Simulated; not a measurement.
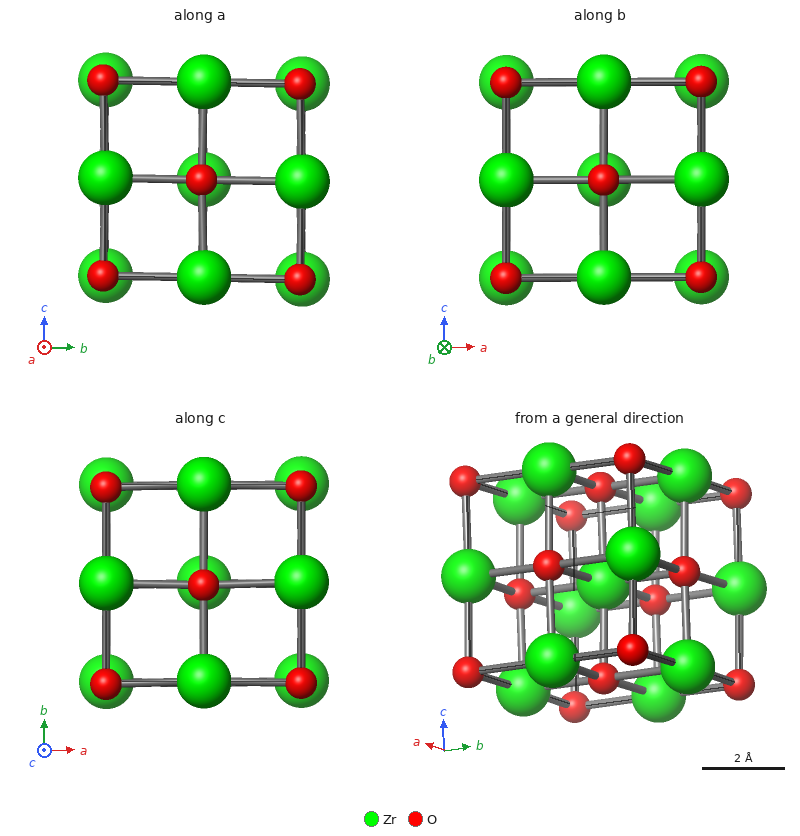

Ball-and-stick representation of a periodic structure, projected along the a axis, along the b axis, along the c axis and from a general direction. Thin lines show the drawn cell (a repeat of the simulation cell), with boundary atoms drawn in all their periodic places.

Cell dimensions are a = 4.800 Å, b = 4.843 Å, c = 4.809 Å, α = 91.10°, β = 89.72°, γ = 89.68°.

Contacts drawn as bonds: O–Zr up to 2.97 Å (cut-off distances).

Question: Determine the stoichiometry.

Answer: ZrO. The cell holds 4 Zr, 4 O, counting shared atoms by their share.

Question: What lies around Zr?

Answer: Each Zr has six O in an octahedral arrangement at about 2.4 to 2.5 Å. Some metal-metal contacts may not be counted.

Question: Does the bonding give isolated units, chains, sheets or a framework?

Answer: The bonds build a three-dimensional framework.

Question: Which symmetric structure lies closest to this one?

Answer: It is a distorted form of a face-centred cubic structure, space group Fm-3m (No. 225) within 0.25 Å: rock salt (NaCl type).

Its origin is a structure as deposited in the Crystallography Open Database. The cell was then strained or its atoms displaced on purpose. It was the input of a calculation with the program.

At this level of theory the cell isn't at rest (stretched, at -20 GPa), so its distances can differ from those at equilibrium, the more so the softer the solid.

Timing: the PBE single point behind this (2 atoms in its input) needed 33 s of wall time on one thread (processor not recorded). The program was a development build.
